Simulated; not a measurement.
System: CeIn3.

```
Ce In
1.0
     4.76184    0.00000    0.00000
     0.00000    4.76184    0.00000
     0.00000    0.00000    4.76184
Ce In
1 3
Direct
  0.00000 0.00000 0.00000
  0.00000 0.50000 0.50000
  0.50000 0.00000 0.50000
  0.50000 0.50000 0.00000
```

Space group Pm-3m; computed without spin polarisation; no Hubbard U on the f states and no spin–orbit coupling.

Method: DFT, PAW plane waves, PBE.

**What can the converged electron localisation function tell about the bonding?**

Ce–In (3.37 Å): the ELF is about 0.20 at the midpoint: no localised pair shows between them.

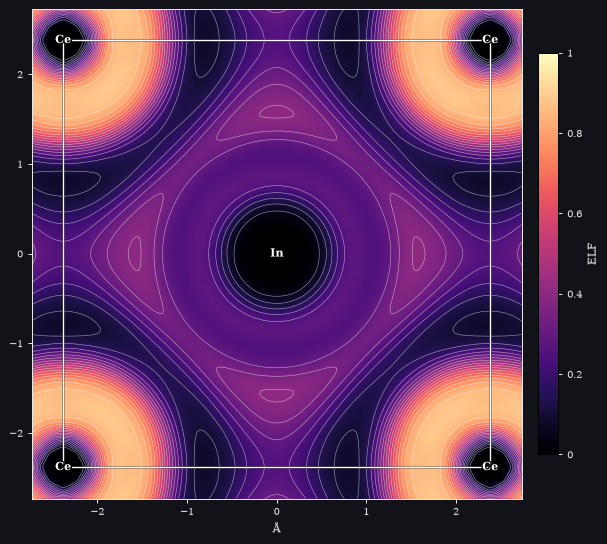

Computed electron localisation function on the (010) plane of the conventional cell. 

In a PAW calculation such maps are meaningful between the atoms, not at the nuclei.

The run behind this (4 atoms in its input) took 16 s (wall time) on one thread (processor not recorded). The program was a development build.
